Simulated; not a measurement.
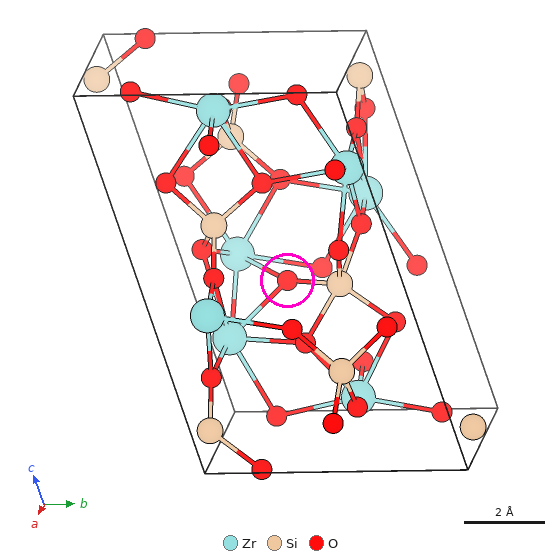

We look at a ball-and-stick model of the crystal from a general direction. Lines trace the edges of the supercell. The host is ZrSiO$_{4}$, in a cell of 36 sites, and the cell carries a charge of -2. A ring marks the defect's site.

Q: How does this supercell depart from the perfect host?

A: An interstitial oxygen atom. It is bonded to two Zr and one Si (about 2.1 to 2.7 Å to Zr, 1.7 Å to Si). Some metal-metal contacts may not be counted.

The atoms were relaxed in the host's cell with DFT PBE, scalar-relativistic, plane waves, PAW.

The PBE relaxation behind this (37 atoms in its input) needed 93 s on 8 threads of Arm Neoverse V1, with a peak memory of 2.5 GiB. The machine was shared with other jobs. The program was a development build.
